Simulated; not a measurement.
**Run report: C, geometry relaxation (part 3 of 3)**

The same run, continued: C (slab, 24 atoms in the cell); DFT PBEsol, scalar-relativistic, plane waves, PAW, no spin polarisation; cutoff 420 eV, 14×5×1 k-mesh, Gaussian smearing of 0.1 eV. The structure derives from a Materials Project entry. It belongs to a series of runs on one base structure; here: (0 1 0) slab, atoms relaxed.

Geometry of the input (Å; fractional positions):
```
2.4592  0.0000  0.0000
0.0000  7.3232  0.0000
0.0000  0.0000  26.3555
C  0.5000  0.7500  0.2846
C  0.0000  0.2500  0.2846
C  0.5000  0.2500  0.3115
C  0.0000  0.7500  0.3115
C  0.0000  0.7500  0.3654
C  0.5000  0.2500  0.3654
C  0.0000  0.2500  0.3923
C  0.5000  0.7500  0.3923
C  0.5000  0.7500  0.4461
C  0.0000  0.2500  0.4461
C  0.5000  0.2500  0.4731
C  0.0000  0.7500  0.4731
C  0.0000  0.7500  0.5269
C  0.5000  0.2500  0.5269
C  0.0000  0.2500  0.5539
C  0.5000  0.7500  0.5539
C  0.5000  0.7500  0.6077
C  0.0000  0.2500  0.6077
C  0.5000  0.2500  0.6346
C  0.0000  0.7500  0.6346
C  0.0000  0.7500  0.6885
C  0.5000  0.2500  0.6885
C  0.0000  0.2500  0.7154
C  0.5000  0.7500  0.7154
```

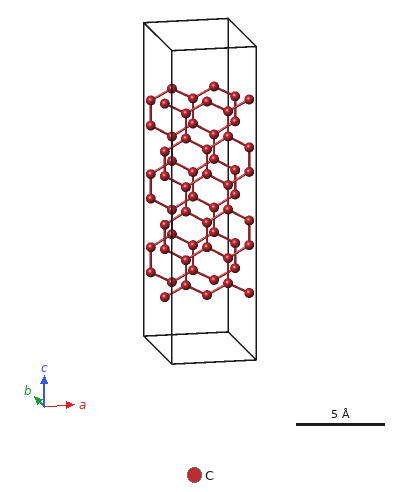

The geometry at step 3 of the log (ball-and-stick view of the 2 × 1 repeat of the cell, with the vacuum cut short, seen slightly off an axis).

Output, continued:
```
  k-point 23: bands = ["-15.5298", "-15.5298", "-15.4952", "-15.4952", "-15.1306", "-15.1306", "-15.0986", "-15.0986", "-14.6921", "-14.6921", "-13.9390", "-13.9390", "-13.3945", "-13.3945", "-13.2181", "-13.2181", "-12.2887", "-12.2887", "-12.2500", "-12.2500", "-11.3029", "-11.3029", "-11.2391", "-11.2391", "-8.6639", "-8.6639", "-8.5878", "-8.5878", "-7.5743", "-7.5743", "-7.3865", "-7.3865", "-6.9743", "-6.9743", "-3.1998", "-3.1998", "-2.9509", "-2.9509", "-2.9397", "-2.9397", "-2.7325", "-2.7325", "-2.6897", "-2.6897", "-0.8182", "-0.8182", "-0.8051", "-0.8051", "0.0074", "0.0074", "0.0302", "0.0302", "1.3665", "1.3665", "1.5112", "1.5112", "1.7799", "1.7799", "2.0330", "2.0330", "2.2497", "2.2497", "7.3643", "7.3643", "7.8327", "7.8327", "8.5583", "8.5583", "9.5733", "9.5733", "10.0033", "10.0033"]
--- Relaxed structure (5 steps of the walk, 5 accepted, 0 SCFs on fresh bases) ---
  F+E_penalty+E_count = -5906.96855451 eV   max|allowed force component| = 3.058e-3 eV/Å
  atoms:
    - { symbol: C, position: [0.5, 0.75, 0.28610361316112615] }
    - { symbol: C, position: [9.78956768891467e-36, 0.25, 0.28610361316112615] }
    - { symbol: C, position: [0.5, 0.25, 0.3097301478086419] }
    - { symbol: C, position: [9.78956768891467e-36, 0.75, 0.3097301478086419] }
    - { symbol: C, position: [9.78956768891467e-36, 0.75, 0.36541125050306256] }
    - { symbol: C, position: [0.5, 0.25, 0.36541125050306256] }
    - { symbol: C, position: [9.78956768891467e-36, 0.25, 0.3918972243111847] }
    - { symbol: C, position: [0.5, 0.75, 0.3918972243111847] }
    - { symbol: C, position: [0.5, 0.75, 0.4461664622812799] }
    - { symbol: C, position: [9.78956768891467e-36, 0.25, 0.4461664622812799] }
    - { symbol: C, position: [0.5, 0.25, 0.47293710469916356] }
    - { symbol: C, position: [9.78956768891467e-36, 0.75, 0.47293710469916356] }
    - { symbol: C, position: [9.78956768891467e-36, 0.75, 0.5270631973537568] }
    - { symbol: C, position: [0.5, 0.25, 0.5270631973537568] }
    - { symbol: C, position: [9.78956768891467e-36, 0.25, 0.5538335757115961] }
    - { symbol: C, position: [0.5, 0.75, 0.5538335757115961] }
    - { symbol: C, position: [0.5, 0.75, 0.6081027038835699] }
    - { symbol: C, position: [9.78956768891467e-36, 0.25, 0.6081027038835699] }
    - { symbol: C, position: [0.5, 0.25, 0.6345886154795032] }
    - { symbol: C, position: [9.78956768891467e-36, 0.75, 0.6345886154795032] }
    - { symbol: C, position: [9.78956768891467e-36, 0.75, 0.6902697785733998] }
    - { symbol: C, position: [0.5, 0.25, 0.6902697785733998] }
    - { symbol: C, position: [-6.852697382240269e-35, 0.25, 0.7138963262337149] }
    - { symbol: C, position: [0.5, 0.75, 0.7138963262337149] }
```

Trajectory as extended XYZ (Å, eV, eV/Å), 5 frames, from step=1 to step=5:
```
24
Lattice="2.4592 0.0000 0.0000 0.0000 7.3232 0.0000 0.0000 0.0000 26.3555" Properties=species:S:1:pos:R:3:forces:R:3 step=1 energy=-5906.55473
C     1.2296    5.4924    7.5000    0.0000   0.0000   1.9243
C     0.0000    1.8308    7.5000    0.0000   0.0000   1.9243
C     1.2296    1.8308    8.2096    0.0000   0.0000  -2.8626
C     0.0000    5.4924    8.2096    0.0000   0.0000  -2.8626
C     0.0000    5.4924    9.6292    0.0000   0.0000   1.0015
C     1.2296    1.8308    9.6292    0.0000   0.0000   1.0015
C     0.0000    1.8308   10.3388    0.0000   0.0000  -0.2441
C     1.2296    5.4924   10.3388    0.0000   0.0000  -0.2441
C     1.2296    5.4924   11.7584    0.0000   0.0000   0.1960
C     0.0000    1.8308   11.7584    0.0000   0.0000   0.1960
C     1.2296    1.8308   12.4680    0.0000   0.0000  -0.1217
C     0.0000    5.4924   12.4680    0.0000   0.0000  -0.1217
C     0.0000    5.4924   13.8876    0.0000   0.0000   0.1207
C     1.2296    1.8308   13.8876    0.0000   0.0000   0.1207
C     0.0000    1.8308   14.5972    0.0000   0.0000  -0.1945
C     1.2296    5.4924   14.5972    0.0000   0.0000  -0.1945
C     1.2296    5.4924   16.0167    0.0000   0.0000   0.2434
C     0.0000    1.8308   16.0167    0.0000   0.0000   0.2434
C     1.2296    1.8308   16.7264    0.0000   0.0000  -1.0013
C     0.0000    5.4924   16.7264    0.0000   0.0000  -1.0013
C     0.0000    5.4924   18.1459    0.0000   0.0000   2.8624
C     1.2296    1.8308   18.1459    0.0000   0.0000   2.8624
C     0.0000    1.8308   18.8555    0.0000   0.0000  -1.9241
C     1.2296    5.4924   18.8555    0.0000   0.0000  -1.9241
24
Lattice="2.4592 0.0000 0.0000 0.0000 7.3232 0.0000 0.0000 0.0000 26.3555" Properties=species:S:1:pos:R:3:forces:R:3 step=2 energy=-5906.80839
C     1.2296    5.4924    7.5149    0.0000   0.0000   1.1410
C     0.0000    1.8308    7.5149    0.0000   0.0000   1.1410
C     1.2296    1.8308    8.1915    0.0000   0.0000  -1.7213
C     0.0000    5.4924    8.1915    0.0000   0.0000  -1.7213
C     0.0000    5.4924    9.6271    0.0000   0.0000   0.7079
C     1.2296    1.8308    9.6271    0.0000   0.0000   0.7079
C     0.0000    1.8308   10.3353    0.0000   0.0000  -0.2513
C     1.2296    5.4924   10.3353    0.0000   0.0000  -0.2513
C     1.2296    5.4924   11.7579    0.0000   0.0000   0.1669
C     0.0000    1.8308   11.7579    0.0000   0.0000   0.1669
C     1.2296    1.8308   12.4671    0.0000   0.0000  -0.1222
C     0.0000    5.4924   12.4671    0.0000   0.0000  -0.1222
C     0.0000    5.4924   13.8884    0.0000   0.0000   0.1214
C     1.2296    1.8308   13.8884    0.0000   0.0000   0.1214
C     0.0000    1.8308   14.5977    0.0000   0.0000  -0.1655
C     1.2296    5.4924   14.5977    0.0000   0.0000  -0.1655
C     1.2296    5.4924   16.0202    0.0000   0.0000   0.2508
C     0.0000    1.8308   16.0202    0.0000   0.0000   0.2508
C     1.2296    1.8308   16.7284    0.0000   0.0000  -0.7077
C     0.0000    5.4924   16.7284    0.0000   0.0000  -0.7077
C     0.0000    5.4924   18.1641    0.0000   0.0000   1.7210
C     1.2296    1.8308   18.1641    0.0000   0.0000   1.7210
C     0.0000    1.8308   18.8406    0.0000   0.0000  -1.1408
C     1.2296    5.4924   18.8406    0.0000   0.0000  -1.1408
24
Lattice="2.4592 0.0000 0.0000 0.0000 7.3232 0.0000 0.0000 0.0000 26.3555" Properties=species:S:1:pos:R:3:forces:R:3 step=3 energy=-5906.96469
C     1.2296    5.4924    7.5312    0.0000   0.0000   0.2013
C     0.0000    1.8308    7.5312    0.0000   0.0000   0.2013
C     1.2296    1.8308    8.1628    0.0000   0.0000  -0.2006
C     0.0000    5.4924    8.1628    0.0000   0.0000  -0.2006
C     0.0000    5.4924    9.6278    0.0000   0.0000   0.0445
C     1.2296    1.8308    9.6278    0.0000   0.0000   0.0445
C     0.0000    1.8308   10.3275    0.0000   0.0000  -0.0144
C     1.2296    5.4924   10.3275    0.0000   0.0000  -0.0144
C     1.2296    5.4924   11.7580    0.0000   0.0000  -0.0044
C     0.0000    1.8308   11.7580    0.0000   0.0000  -0.0044
C     1.2296    1.8308   12.4642    0.0000   0.0000   0.0155
C     0.0000    5.4924   12.4642    0.0000   0.0000   0.0155
C     0.0000    5.4924   13.8913    0.0000   0.0000  -0.0144
C     1.2296    1.8308   13.8913    0.0000   0.0000  -0.0144
C     0.0000    1.8308   14.5976    0.0000   0.0000   0.0022
C     1.2296    5.4924   14.5976    0.0000   0.0000   0.0022
C     1.2296    5.4924   16.0280    0.0000   0.0000   0.0154
C     0.0000    1.8308   16.0280    0.0000   0.0000   0.0154
C     1.2296    1.8308   16.7278    0.0000   0.0000  -0.0443
C     0.0000    5.4924   16.7278    0.0000   0.0000  -0.0443
C     0.0000    5.4924   18.1927    0.0000   0.0000   0.2008
C     1.2296    1.8308   18.1927    0.0000   0.0000   0.2008
C     0.0000    1.8308   18.8244    0.0000   0.0000  -0.2013
C     1.2296    5.4924   18.8244    0.0000   0.0000  -0.2013
24
Lattice="2.4592 0.0000 0.0000 0.0000 7.3232 0.0000 0.0000 0.0000 26.3555" Properties=species:S:1:pos:R:3:forces:R:3 step=4 energy=-5906.96853
C     1.2296    5.4924    7.5407    0.0000   0.0000  -0.0126
C     0.0000    1.8308    7.5407    0.0000   0.0000  -0.0126
C     1.2296    1.8308    8.1630    0.0000   0.0000  -0.0017
C     0.0000    5.4924    8.1630    0.0000   0.0000  -0.0017
C     0.0000    5.4924    9.6301    0.0000   0.0000   0.0217
C     1.2296    1.8308    9.6301    0.0000   0.0000   0.0217
C     0.0000    1.8308   10.3284    0.0000   0.0000  -0.0014
C     1.2296    5.4924   10.3284    0.0000   0.0000  -0.0014
C     1.2296    5.4924   11.7588    0.0000   0.0000   0.0002
C     0.0000    1.8308   11.7588    0.0000   0.0000   0.0002
C     1.2296    1.8308   12.4645    0.0000   0.0000  -0.0072
C     0.0000    5.4924   12.4645    0.0000   0.0000  -0.0072
C     0.0000    5.4924   13.8910    0.0000   0.0000   0.0080
C     1.2296    1.8308   13.8910    0.0000   0.0000   0.0080
C     0.0000    1.8308   14.5967    0.0000   0.0000   0.0002
C     1.2296    5.4924   14.5967    0.0000   0.0000   0.0002
C     1.2296    5.4924   16.0271    0.0000   0.0000   0.0006
C     0.0000    1.8308   16.0271    0.0000   0.0000   0.0006
C     1.2296    1.8308   16.7255    0.0000   0.0000  -0.0222
C     0.0000    5.4924   16.7255    0.0000   0.0000  -0.0222
C     0.0000    5.4924   18.1925    0.0000   0.0000   0.0021
C     1.2296    1.8308   18.1925    0.0000   0.0000   0.0021
C     0.0000    1.8308   18.8149    0.0000   0.0000   0.0124
C     1.2296    5.4924   18.8149    0.0000   0.0000   0.0124
24
Lattice="2.4592 0.0000 0.0000 0.0000 7.3232 0.0000 0.0000 0.0000 26.3555" Properties=species:S:1:pos:R:3:forces:R:3 step=5 energy=-5906.96856
C     1.2296    5.4924    7.5404    0.0000   0.0000   0.0003
C     0.0000    1.8308    7.5404    0.0000   0.0000   0.0003
C     1.2296    1.8308    8.1631    0.0000   0.0000  -0.0003
C     0.0000    5.4924    8.1631    0.0000   0.0000  -0.0003
C     0.0000    5.4924    9.6306    0.0000   0.0000  -0.0011
C     1.2296    1.8308    9.6306    0.0000   0.0000  -0.0011
C     0.0000    1.8308   10.3287    0.0000   0.0000   0.0021
C     1.2296    5.4924   10.3287    0.0000   0.0000   0.0021
C     1.2296    5.4924   11.7590    0.0000   0.0000  -0.0029
C     0.0000    1.8308   11.7590    0.0000   0.0000  -0.0029
C     1.2296    1.8308   12.4645    0.0000   0.0000   0.0022
C     0.0000    5.4924   12.4645    0.0000   0.0000   0.0022
C     0.0000    5.4924   13.8910    0.0000   0.0000  -0.0025
C     1.2296    1.8308   13.8910    0.0000   0.0000  -0.0025
C     0.0000    1.8308   14.5966    0.0000   0.0000   0.0031
C     1.2296    5.4924   14.5966    0.0000   0.0000   0.0031
C     1.2296    5.4924   16.0269    0.0000   0.0000  -0.0020
C     0.0000    1.8308   16.0269    0.0000   0.0000  -0.0020
C     1.2296    1.8308   16.7249    0.0000   0.0000   0.0012
C     0.0000    5.4924   16.7249    0.0000   0.0000   0.0012
C     0.0000    5.4924   18.1924    0.0000   0.0000   0.0002
C     1.2296    1.8308   18.1924    0.0000   0.0000   0.0002
C     0.0000    1.8308   18.8151    0.0000   0.0000  -0.0003
C     1.2296    5.4924   18.8151    0.0000   0.0000  -0.0003
```

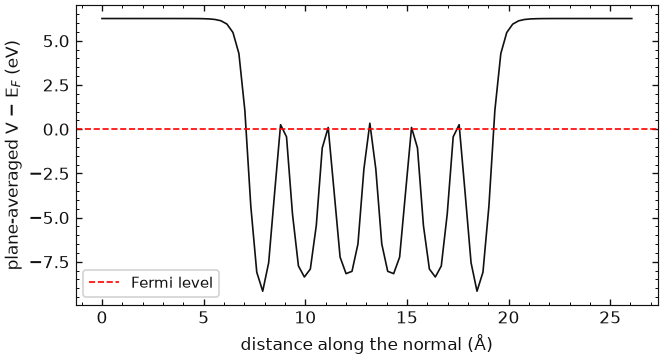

Plane average of the electrostatic potential energy of an electron across the cell, from the Fermi level. The vacuum level lies 6.26 eV above the Fermi level.

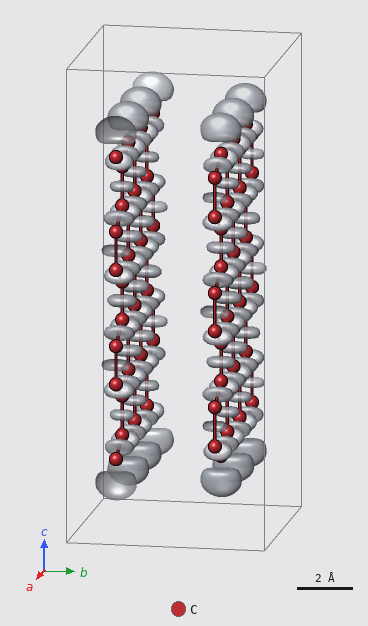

Isosurface of the electron localisation function at 0.85 (grey), seen slightly off an axis. Only the valence region is drawn (cores and ρ < 0.01 e/Å³ removed). Sticks mark near contacts. C–C (1.43 Å): the ELF peaks at about 0.95 between the atoms, which marks a shared electron pair. The plotted fields are those of the smooth pseudo-waves, so they aren't physical inside the PAW spheres.

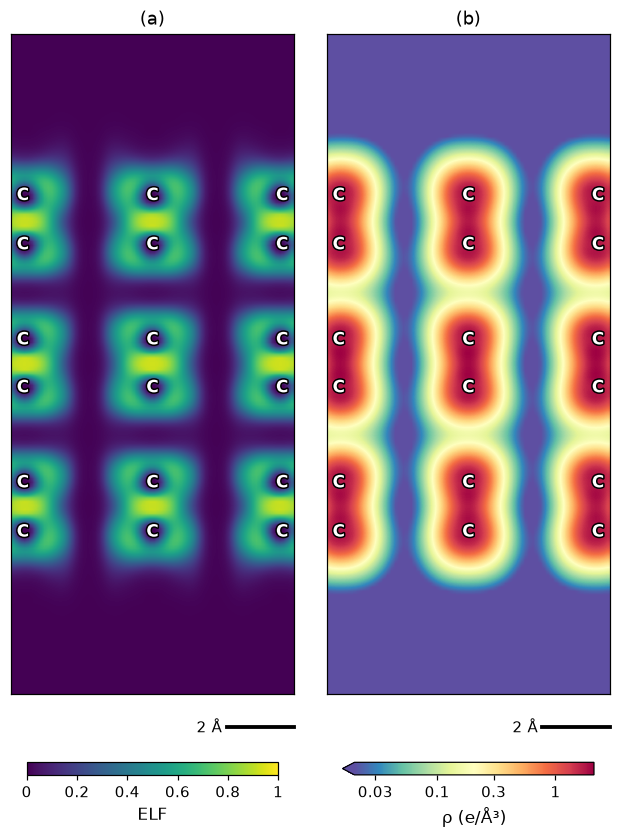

(a) electron localisation function; (b) valence pseudo-density on the (110) plane of the calculation cell, a cut from vacuum to vacuum. C–C (1.43 Å): the density is about 2 e/Å³ at the midpoint; the ELF peaks at about 0.95 between the atoms (a shared electron pair). C–C (1.47 Å): ρ at the midpoint is about 1.8 e/Å³; the ELF peaks at about 0.90 between the atoms, which marks a shared electron pair. The density dies away to nearly zero in the vacuum.

Summary:

| quantity | value |
| --- | --- |
| outcome | converged |
| electrons treated | 96 |
| free energy | −5906.9686 eV |
| work function, top face | 6.26 eV |
| work function, bottom face | 6.26 eV |
| Fermi energy | −0.309 eV |
| gap on the k-point mesh | none (metallic) |
| final volume | 474.64 Å³ |
| work function (upper face) | 6.26 eV |
| largest force (length of the vector) at the end | 0.003 eV/Å |
| wall time | 5 min (CPU time 9.8 min) |
| peak memory | 1.2 GiB |

Remarks:

Warnings of the run: the structure was made exactly symmetric; the exchange-correlation potential is rough where the density is thin.

Hardware used: 2 threads of Arm Neoverse V2. The host was shared, and the program was a development build.
